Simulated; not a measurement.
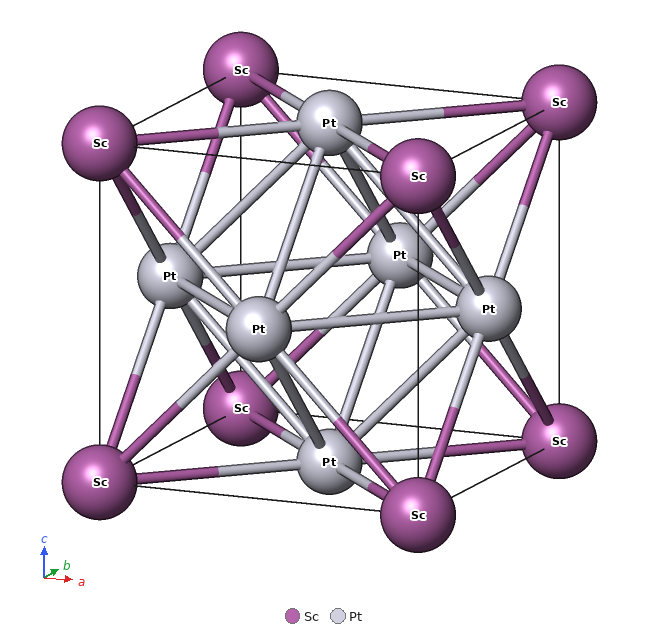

Ball-and-stick drawing of the structure, looking slightly off an axis. Atoms at the boundary of the conventional unit cell (the box) are drawn once for each face, edge or corner they touch.

Unit-cell dimensions: a = 3.958 Å, b = 3.958 Å, c = 3.958 Å, α = 90.00°, β = 90.00°, γ = 90.00°.

A stick is drawn for Pt–Pt up to 3.13 Å, Pt–Sc up to 3.13 Å (cut-off distances).

The composition is ScPt₃.

> Which space group does it belong to?

Pm-3m (No. 221), with Sc on 1a and Pt on 3c.

> To which structure type does it belong?

Cu₃Au (L1₂) type.

> Is the bonded network molecular, chain-like, layered or three-dimensional?

The bonds build a three-dimensional framework.

The model was built from a structure as deposited in the Crystallography Open Database. Earlier steps of the study may have refined or changed the cell and positions. A calculation with the program used it as input.

At this level of theory the cell isn't at rest (compressed, at 8 GPa), so its distances can differ from those at equilibrium, the more so the softer the solid.

The PBE single point behind this (4 atoms in its input) took 1.4 s of wall time on 2 threads of Arm Neoverse V1, with a peak memory of 0.32 GiB. The command was `dft run input.yaml --threads 2 --pin off --max-ram 5120MiB --backend cpu --events-out ev --progress --plain --runs-dir out`. The host was shared, and the program was a development build.
